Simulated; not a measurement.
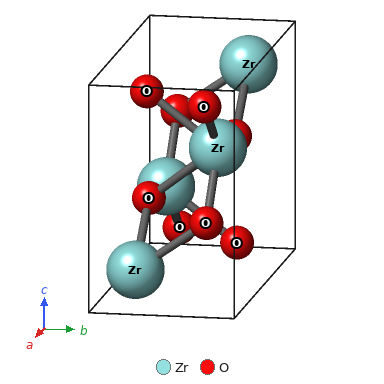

System: ZrO₂, space group Pnma (No. 62). The picture shows the conventional cell.

Structure:
```
Zr O
1.0
     7.64645    0.00000    0.00000
     0.00000    3.42463    0.00000
     0.00000    0.00000    5.39418
Zr O
4 8
Cartesian
  6.3477 0.8562 0.7724
  2.5245 0.8562 1.9247
  5.1219 2.5685 3.4695
  1.2987 2.5685 4.6218
  0.8407 0.8562 0.5874
  2.7316 2.5685 0.7044
  6.5548 2.5685 1.9927
  4.6639 0.8562 2.1097
  2.9825 2.5685 3.2844
  1.0916 0.8562 3.4014
  4.9148 0.8562 4.6898
  6.8057 2.5685 4.8068
```

Calculation: perturbation theory at the zone centre of a relaxed insulator, optical modes (intensities summed over a level), dielectric tensors and Born charges, a negative frequency is imaginary, spin-unpolarised plane waves. Level: PBEsol.

periodic directions 3; potentials PAW; wave cutoff 420 eV; k mesh 4×6×4.

Predict the infrared spectrum of the zone-centre phonons.

The strongest infrared line is at 310.7 cm⁻¹, followed by 385.0 (89 % of it), 419.9 (40 % of it) and 482.2 (30 % of it).

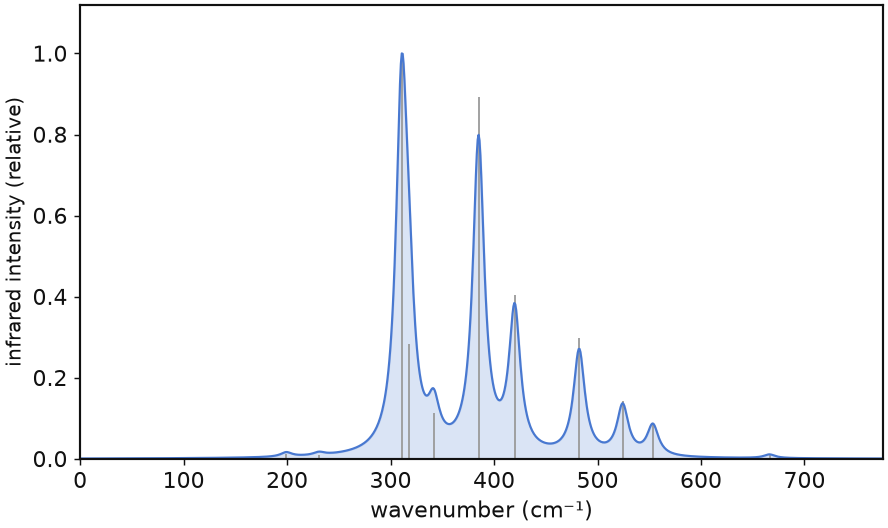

Lines are broadened by Lorentzians of 13 cm⁻¹ full width; the spectrum is scaled to its strongest line. These are zero-field (TO) frequencies; inactive modes don't show.

Limits of the calculation: empty bands loosely converged; reference bands not vouched for.

Time and hardware: the PBEsol phonon run behind this took 38 s of wall time on one NVIDIA H100 GPU, with 2 threads of AMD EPYC 7R13 (Zen 3). The host was shared, so the time is rough. The program was a development build.
